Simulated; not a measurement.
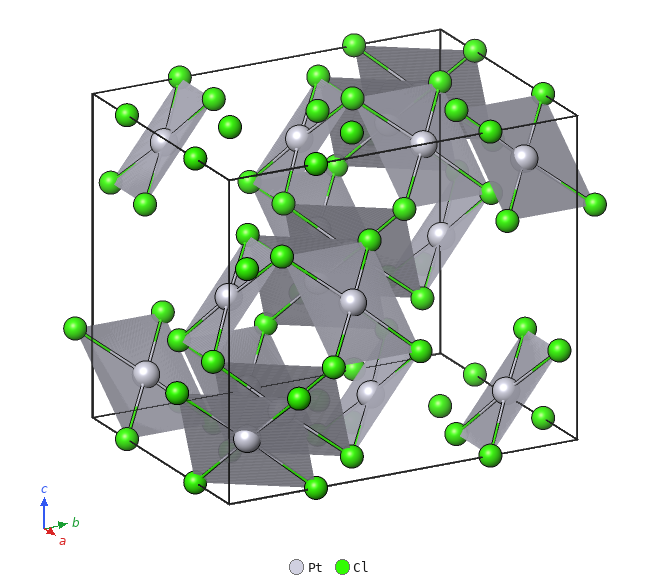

Structure drawing (polyhedral), viewed slightly off an axis. The wireframe shows the conventional unit cell. Some neighbours outside the box are added.

Bonds shown: Cl–Pt up to 2.92 Å (cut-off distances).

The composition is PtCl₂.

Q: How many neighbours does Pt have, and of what kind?

A: Four Cl in a square planar arrangement.

Q: What is Cl bonded to?

A: Two Pt in a bent arrangement.

Q: How do the bonded atoms link up through the crystal?

A: The bonds build separate Pt6Cl12 groups.

Q: What are the polyhedra, and do they share corners, edges or faces?

A: The polyhedra are PtCl4 squares; they share corners.

It goes back to a structure listed in the Materials Project. Earlier steps of the study may have refined or changed the cell and positions. It was the input of a calculation with the program.

Timing: the HSE06 single point behind this (18 atoms in its input) took 27 s (wall time) on one NVIDIA H100 GPU, with 4 threads of AMD EPYC 7R13 (Zen 3). The host was shared, so the time is rough. The program was a development build.
